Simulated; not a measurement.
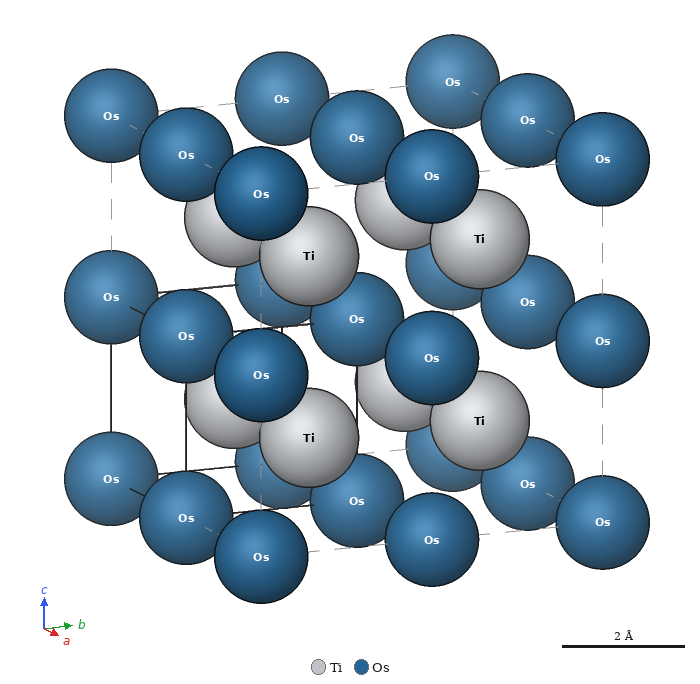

Crystal structure, spheres-only style, seen from a general direction. Solid lines give the conventional unit cell, repeated here 2×2×2 times.

Characterise what is shown.

- The material is TiOs.
- The symmetry is that of Pm-3m (No. 221), on a primitive cubic lattice.
- Its structure type: caesium chloride (CsCl, B2) type.
- The cell has 2 atoms, namely 1 Ti, 1 Os.
- Ti bonds to eight Os in a cubic arrangement at about 2.7 Å. Os bonds to eight Ti in a cubic arrangement at about 2.7 Å. Not all metal-metal contacts are counted.

The structure comes from a structure as deposited in the Crystallography Open Database. Earlier steps of the study may have refined or changed the cell and positions. It was set up as input for a calculation with the program.

The PBE single point behind this (2 atoms in its input) lasted 0.01 s of wall time on one thread (processor not recorded). The program was a development build.
